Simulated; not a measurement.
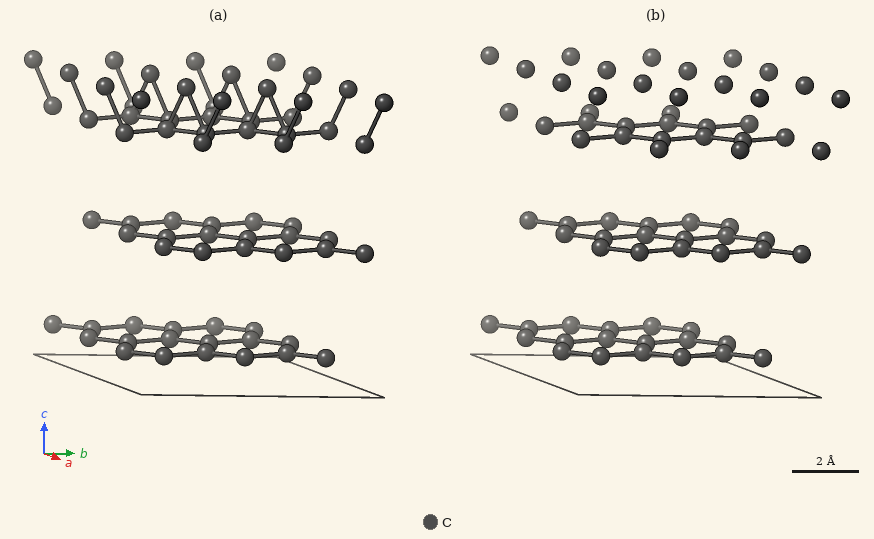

The structure of a slab of composition C (cut from the C2/m phase) before (left) and after (right) a constrained relaxation, at one scale.

A ball-and-stick model of the 3 × 3 repeat of the cell, outlined in the plane, without the vacuum, seen from a free direction.

Case: C put at a bridge C-C site. The slab is the (0 0 1) face of C with C on it. 2 atoms are held fixed.

These are results of an electronic-structure code, DFT PBE+D3(BJ), scalar-relativistic, plane waves, PAW, not measurements. Set-up: plane-wave cutoff 420 eV; k-point mesh 12 × 12 × 1; occupations gaussian; smearing width 0.05 eV; collinear spin; dipole correction; atoms relaxed in a fixed cell; force threshold 0.03 eV/Å; at most 70 steps.

**Summarise the run.**

Over 11 geometry steps the energy falls by 0.543 eV per cell of the calculation. Largest force component: 3.7 eV/Å at the start, 0.013 eV/Å at the end. The forces were under the threshold at step 4, but the run went on from there. A C atom moves most: 0.74 Å at 75° to the normal (+c side). The lattice vectors keep their values. Among the contacts that change: C–C 1.536 → 1.825 Å, C–C 1.423 → 1.410 Å. The program noted that the starting moments weren't kept. The run may lie on a higher electronic state than the lowest, so the end point isn't shown to be the ground-state structure.

Limits of the set-up: the periodic images lie only 2.5 Å apart, so the values are limited by the cell's size.

Timing: the PBE+D3(BJ) relaxation behind this (7 atoms in its input) took 12 min (wall time) on one thread of Intel Xeon Platinum 8488C (Sapphire Rapids), with a peak memory of 0.56 GiB. Launch command: `dft run input.yaml --threads 1 --pin off --max-ram 2560MiB --backend cpu --events-out ev --progress --plain --runs-dir out`. The host was shared, and the program was a development build.
